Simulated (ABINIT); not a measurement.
**Oneshot calculation of TlF**

TlF (P-1, 2 atoms in the cell), set up with Kohn-Sham DFT of a periodic cell, r2SCAN, SG15 NC PBE v1.2 (ABINIT 10.8.3).

The structure derives from a Materials Project entry.

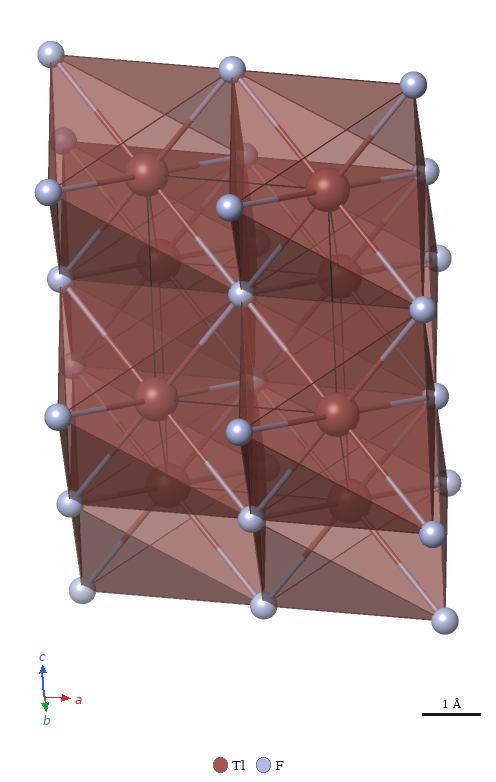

The structure as given in the input (polyhedral view of the reduced cell, seen at an oblique angle; polyhedra are completed across the faces of the cell).

### The input
```
# Datasets
ndtset 3

# Pseudopotentials
pp_dirpath "./"
pseudos "Tl_ONCV_PBE-1.2.upf, F_ONCV_PBE-1.2.upf"

# Structure
acell 3*1.0 Angstrom
rprim
    -0.0466080000     2.8432850000     2.8112870000
     2.6517300000    -0.0314600000     2.7961390000
     2.6384630000     2.8148710000    -0.0181940000
ntypat 2
znucl 81 9
natom 2
typat 1 2
chkprim 0
chksymtnons 0
tolsym 1.0e-6
xred
            0.0            0.0            0.0
            1/2            1/2            1/2

# Plane-wave basis
ecut 42.0

# k points
kptopt 1
ngkpt 6 6 6
nshiftk 1
shiftk 0.0 0.0 0.0
istwfk *1

# Exchange and correlation
ixc -497498
usekden 1

# Bands and occupations
occopt 1

# SCF cycle
nstep 80
diemac 6.0

# Output
iomode 3
prteig 0
prtebands 0

# Dataset 1: ground state
nband1 10
tolvrs1 1.0e-12
prtden1 1
prtwf1 0
prtkden1 1

# Dataset 2: empty bands at fixed density
iscf2 -2
getden2 1
getkden2 1
nband2 22
nbdbuf2 4
tolwfr2 1.0e-12
nstep2 120
prtden2 0

# Dataset 3: self-energy
optdriver3 4
getwfk3 2
nband3 18
ecutsigx3 42.0
ecutwfn3 42.0
symsigma3 1
gwcalctyp3 5
ixc_sigma3 40
getden3 1
fftgw3 01
gw_qprange3 0
```

Machine: 1 thread of Arm Neoverse V1, 24 GiB of memory available, shared host.

Run as:
```bash
abinit run.abi > log 2>&1
```

### The program's output
```
.Version 10.8.3 of ABINIT
 DATASET    1 : space group P-1 (#  2); Bravais aP (primitive triclinic)
================================================================================
 Values of the parameters that define the memory need for DATASET  1.
     intxc =       0    ionmov =       0      iscf =       7    lmnmax =       8
     lnmax =       8     mgfft =      48  mpssoang =       4    mqgrid =    3001
     natom =       2  nloc_mem =       1    nspden =       1   nspinor =       1
    nsppol =       1      nsym =       2    n1xccc =       0    ntypat =       2
    occopt =       1   xclevel =       2
       mpw =        3763          nfft =       97200          nkpt =         112
================================================================================
================================================================================

 DATASET    2 : space group P-1 (#  2); Bravais aP (primitive triclinic)
================================================================================
 Values of the parameters that define the memory need for DATASET  2.
     intxc =       0    ionmov =       0      iscf =      -2    lmnmax =       8
     lnmax =       8     mgfft =      48  mpssoang =       4    mqgrid =    3001
     natom =       2  nloc_mem =       1    nspden =       1   nspinor =       1
    nsppol =       1      nsym =       2    n1xccc =       0    ntypat =       2
    occopt =       1   xclevel =       2
       mpw =        3763          nfft =       97200          nkpt =         112
================================================================================
================================================================================

 DATASET    3 : space group P-1 (#  2); Bravais aP (primitive triclinic)
================================================================================
 Values of the parameters that define the memory need for DATASET  3.
     intxc =       0    ionmov =       0      iscf =       7    lmnmax =       8
     lnmax =       8     mgfft =      48  mpssoang =       4    mqgrid =    3001
     natom =       2  nloc_mem =       1    nspden =       1   nspinor =       1
    nsppol =       1      nsym =       2    n1xccc =       0    ntypat =       2
    occopt =       1   xclevel =       0
       mpw =        3763          nfft =       97200          nkpt =         112
================================================================================
================================================================================

--------------------------------------------------------------------------------
------------- Echo of variables that govern the present computation ------------
--------------------------------------------------------------------------------
 -outvars: echo values of preprocessed input variables --------
            acell      1.8897261259E+00  1.8897261259E+00  1.8897261259E+00 Bohr
              amu      2.04383300E+02  1.89984032E+01
          chkprim           0
      chksymtnons           0
           diemac      6.00000000E+00
             ecut      4.20000000E+01 Hartree
         ecutsigx1     0.00000000E+00 Hartree
         ecutsigx2     0.00000000E+00 Hartree
         ecutsigx3     4.20000000E+01 Hartree
          ecutwfn1     0.00000000E+00 Hartree
          ecutwfn2     0.00000000E+00 Hartree
          ecutwfn3     4.20000000E+01 Hartree
            fftgw1         21
            fftgw2         21
            fftgw3          1
           getden1          0
           getden2          1
           getden3          1
          getkden1          0
          getkden2          1
          getkden3          1
           getwfk1          0
           getwfk2          0
           getwfk3          2
        gwcalctyp1          0
        gwcalctyp2          0
        gwcalctyp3          5
             iscf1          7
             iscf2         -2
             iscf3          7
                       outvar_i_n : Printing only first  50 k-points.
              ixc     -497498
        ixc_sigma1          1
        ixc_sigma2          1
        ixc_sigma3         40
           jdtset        1    2    3
                       outvar_i_n : Printing only first  50 k-points.
                       outvar_i_n : Printing only first  50 k-points.
         kptrlatt        6    0    0      0    6    0      0    0    6
          kptrlen      4.36947010E+01
            natom           2
            nband1         10
            nband2         22
            nband3         18
          nbandhf          10
           nbdbuf1          0
           nbdbuf2          4
           nbdbuf3          0
           ndtset           3
            ngfft          48      45      45
             nkpt         112
           nkpthf         216
          npwsigx1          0
          npwsigx2          0
          npwsigx3       3739
            nstep1         80
            nstep2        120
            nstep3         80
             nsym           2
           ntypat           2
        optdriver1          0
        optdriver2          0
        optdriver3          4
           prtden1          1
           prtden2          0
           prtden3          1
        prtebands           0
           prteig           0
          prtkden           1
            prtwf1          0
            prtwf2          1
            prtwf3          1
            rprim     -4.6608000000E-02  2.8432850000E+00  2.8112870000E+00
                       2.6517300000E+00 -3.1460000000E-02  2.7961390000E+00
                       2.6384630000E+00  2.8148710000E+00 -1.8194000000E-02
          spgroup           2
           tolsym      1.00000000E-06
           tolvrs1     1.00000000E-12
           tolvrs2     0.00000000E+00
           tolvrs3     0.00000000E+00
           tolwfr1     0.00000000E+00
           tolwfr2     1.00000000E-12
           tolwfr3     0.00000000E+00
            typat      1  2
          usefock1          0
          usefock2          0
          usefock3          1
          usekden           1
                       outvars : Printing only first  50 k-points.
           xangst      0.0000000000E+00  0.0000000000E+00  0.0000000000E+00
                       2.6217925000E+00  2.8133480000E+00  2.7946160000E+00
            xcart      0.0000000000E+00  0.0000000000E+00  0.0000000000E+00
                       4.9544697840E+00  5.3164572169E+00  5.2810588671E+00
             xred      0.0000000000E+00  0.0000000000E+00  0.0000000000E+00
                       5.0000000000E-01  5.0000000000E-01  5.0000000000E-01
            znucl       81.00000    9.00000

================================================================================

 chkinp: Checking input parameters for consistency, jdtset=   1.

 chkinp: Checking input parameters for consistency, jdtset=   2.

 chkinp: Checking input parameters for consistency, jdtset=   3.

 chkint_prt: ERROR -
 Context: the value of the variable ixc is -497498.
  The value of the input variable optdriver is 4, while it must be
  different from one of the following: 3 4 99 5 10
  Action: you should change the input variables optdriver or ixc.

Checking consistency of input data against itself revealed some problem(s).
So, stopping. The details of the problem(s) are given in the error file or the standard output file (= "log" file).
In parallel, the details might not even be printed there. Then, try running in sequential to see the details.

--- !ERROR
message: |
    Checking consistency of input data against itself gave 1 inconsistency.
    The details of the problem can be FOUND ABOVE (or in output or log file).
    In parallel, the details might not even be printed there. Then, try running in sequential to see the details.
...
```

### Outcome

- outcome: refused by the program
- space group (tolerance 0.01 Å): P-1 (2)

### Diagnosis

The program refused the input: “Context: the value of the variable ixc is -497498. The value of the input variable optdriver is 4, while it must be different from one of the following: 3 4 99 5 10 Action: you should change the input variables optdriver or ixc.”

The ABINIT run behind this (2 atoms in its input) lasted 0.24 s of wall time on one thread of Arm Neoverse V1. The machine was shared with other jobs.
